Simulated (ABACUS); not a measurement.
**A series of single points on Cu3N**

System: Cu3N (Pm-3m, 4 atoms in the cell).
Method: Kohn-Sham DFT of a periodic cell, PBEsol, PseudoDojo NC SR 0.4.1 PBEsol standard, no spin polarisation (ABACUS 3.10.1).

The 7 runs differ only in the geometry, by an even scaling of the cell at fixed fractional positions. The structure derives from an entry of the Crystallography Open Database.

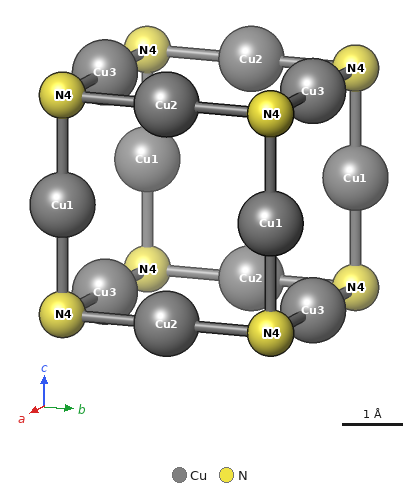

Figure 1. The structure of run 4 (ball-and-stick view of the cell of the calculation, seen slightly off an axis; atoms are numbered from 1 in the order of the input). An atom can appear more than once, as a periodic image.

### Input file of run 4
```
INPUT_PARAMETERS
suffix              Cu3N
calculation         scf
basis_type          pw
pseudo_dir          ./
symmetry            1
dft_functional      pbesol
ecutwfc             92
pseudo_rcut         7
nspin               1
nbands              38
ks_solver           dav
smearing_method     fd
smearing_sigma      0.00367493
scf_thr             1e-08
scf_nmax            100
mixing_type         broyden
mixing_beta         0.7
cal_force           1
cal_stress          1
out_chg             1
out_pot             2
out_elf             1
```

### File STRU of run 4
```
ATOMIC_SPECIES
Cu 63.5460 Cu.upf
N 14.0070 N.upf

LATTICE_CONSTANT
1.8897261246

LATTICE_VECTORS
3.8070000000 0.0000000000 0.0000000000
0.0000000000 3.8070000000 0.0000000000
0.0000000000 0.0000000000 3.8070000000

ATOMIC_POSITIONS
Direct

Cu
0.0
3
0.0000000000 0.0000000000 0.5000000000 1 1 1
0.0000000000 0.5000000000 0.0000000000 1 1 1
0.5000000000 0.0000000000 0.0000000000 1 1 1

N
0.0
1
0.0000000000 0.0000000000 0.0000000000 1 1 1
```

### File KPT of run 4
```
K_POINTS
0
Gamma
7 7 7 0 0 0
```

Command:
```bash
OMP_NUM_THREADS=1 mpirun -np 4 abacus > log
```

Run 6 has the same physical settings and fractional positions; its lattice vectors (Å) are:
```
   3.857098    0.000000    0.000000
   0.000000    3.857098    0.000000
   0.000000    0.000000    3.857098
```

### Results, with one run withheld

| run | volume per atom (Å³) | free energy per atom, from the lowest run given (meV) | pressure (GPa) | gap on the mesh (eV) |
| --- | --- | --- | --- | --- |
| 1 | 12.966 | 4.52 | 4.17 | 0.84 |
| 2 | 13.242 | 0.00 | 1.06 | 0.88 |
| 3 | 13.518 | 0.53 | −1.69 | 0.91 |
| 4 | 13.794 | 5.54 | −4.12 | 0.94 |
| 5 | 14.070 | 14.54 | −6.31 | 0.97 |
| 6 | 14.346 | ? | ? | ? |
| 7 | 14.622 | 42.76 | −9.95 | 1.02 |

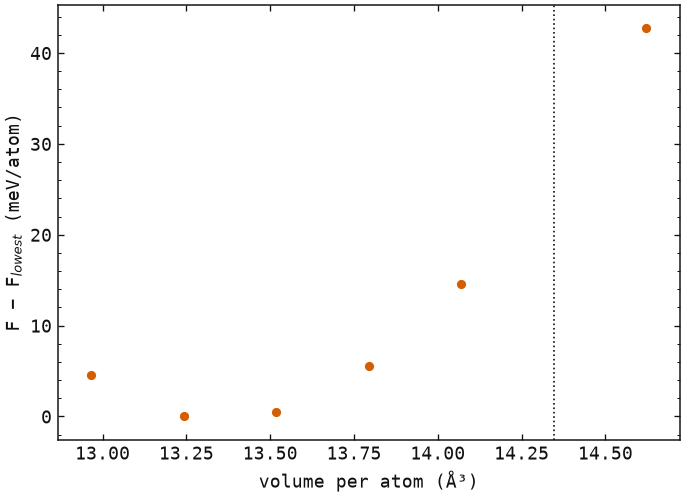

Figure 2. Free energy per atom of the runs given; the dotted line marks run 6.

Estimate the energy of run 6 from the others.

A cubic polynomial in V^(−2/3) (the Birch–Murnaghan form), fitted to the 6 runs given, misses them by under 0.01 meV per atom. With x = V^(−2/3) − 0.17479 Å⁻², it reads F = 3.047 − 2325.4 x + 3.9422e+05 x² + 8.1565e+05 x³ (meV per atom). At run 6 it gives 27.08 meV per atom, and the run itself gives 27.08. The slope of the fit gives a pressure −dF/dV of −8.23 GPa there, and the run prints −8.24 GPa. The fit has its minimum at 13.348 Å³ per atom, where V d²F/dV² gives 135 GPa: the bulk modulus at this level, since symmetry fixes the shape and the positions. The gap on the mesh goes, without turning, from 0.84 eV in run 1 to 1.02 eV in run 7; run 6 has 1.00 eV. These are gaps of this functional on this mesh, which can miss the band edges; they aren't the measured gap.

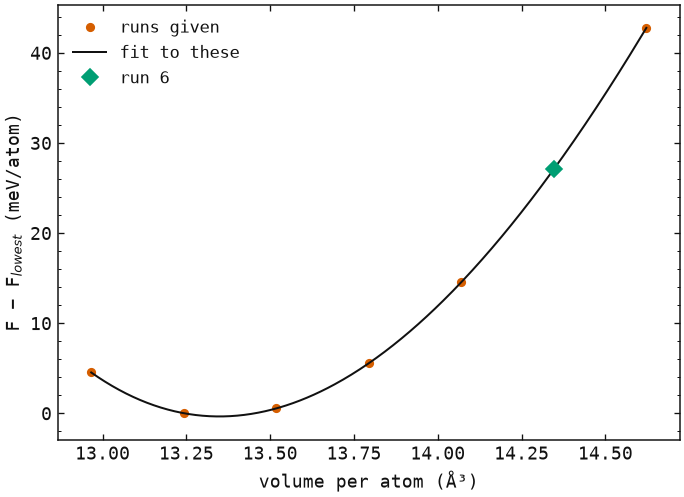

Figure 3. The fit and the withheld run.

### Some lines of the output (run 6)
```
[...]
 E_Fermi        0.7523783631         10.2366327901
 E_Fermi        0.8036860541         10.9347097389
 E_Fermi        0.8206073667         11.1649360077
 E_Fermi        0.8157513803         11.0988669237
 E_Fermi        0.8169080697         11.1146044903
 E_Fermi        0.8177626924         11.1262322284
 E_Fermi        0.8176111142         11.1241699015
 E_Fermi        0.8176037347         11.1240694977
 E_KS(sigma->0) -1157.3284437180     -15746.2612920373
 E_Fermi        0.8176253928         11.1243641719
 final etot is -15746.261296 eV
 EFERMI = 11.124364172 eV
 TOTAL-PRESSURE: -82.442571 KBAR
 !FINAL_ETOT_IS -15746.2612956632765417 eV
```

Wall time of the runs with 4 atoms in the input: PBEsol single point, 20 s on 4 MPI ranks of Intel Xeon Platinum 8375C (Ice Lake); PBEsol equation of state (6 runs), 30 to 40 s each on 4 MPI ranks of Intel Xeon Platinum 8259CL (Skylake/Cascade Lake). Each time covers all that its run computed. The hosts were shared with other jobs, which can slow a run.
